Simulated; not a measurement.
Take the following structure.

```yaml
crystal:
  lattice:
    - [6.28856, 0.00000, 0.00000]
    - [0.00000, 6.08077, 0.00000]
    - [0.00000, 0.00000, 6.40639]
  atoms:
    - { symbol: S, position: [0.00000, 0.50000, 0.49972] }
    - { symbol: S, position: [0.50000, 0.50000, 0.99972] }
    - { symbol: O, position: [0.13484, 0.14956, 0.11814] }
    - { symbol: O, position: [0.86516, 0.85044, 0.11814] }
    - { symbol: O, position: [0.36516, 0.64956, 0.11814] }
    - { symbol: O, position: [0.63484, 0.35044, 0.11814] }
    - { symbol: S, position: [0.00000, 0.00000, 0.99972] }
    - { symbol: S, position: [0.50000, 0.00000, 0.49972] }
    - { symbol: O, position: [0.13484, 0.64956, 0.61814] }
    - { symbol: O, position: [0.86516, 0.35044, 0.61814] }
    - { symbol: O, position: [0.36516, 0.14956, 0.61814] }
    - { symbol: O, position: [0.63484, 0.85044, 0.61814] }
```

What crystal do these data define?

Answer. The stoichiometry is SO$_{2}$. Space group: Aea2 (No. 41). Lattice: base-centred orthorhombic. In the cell are 4 S, 8 O, which makes 4 formula units. S is coordinated by two O in a bent arrangement at 1.46 Å. The neighbours of O is one S at 1.46 Å. The bonds build separate SO2 groups.

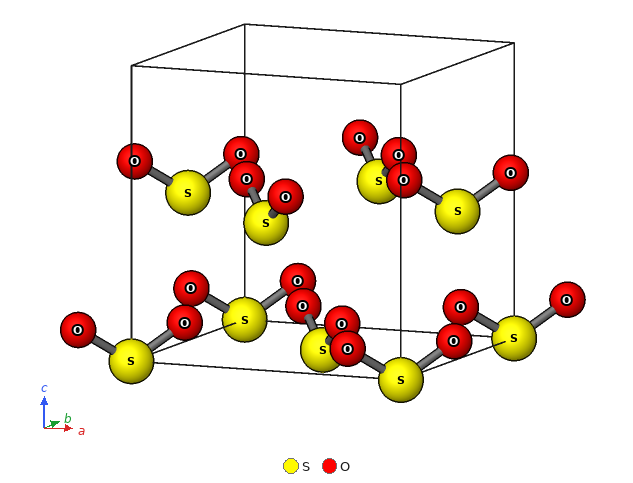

Structure drawing (ball-and-stick), viewed slightly off an axis. Atoms at the boundary of the conventional unit cell (the box) are drawn once for each face, edge or corner they touch. Finite groups of bonded atoms are drawn whole.

Its origin is a structure based on an entry of the Crystallography Open Database. It was relaxed at fixed volume with DFT PBE+D3(BJ), scalar-relativistic, plane waves, PAW.

Time and hardware: the PBE+D3(BJ) fixed-volume relaxation behind this (6 atoms in its input) took 66 s (wall time) on one thread of Arm Neoverse V2. The command was `dft run input.yaml --threads 1 --pin off --max-ram 2560MiB --backend cpu --events-out ev --progress --plain --runs-dir out`. The host was shared, and the program was a development build.
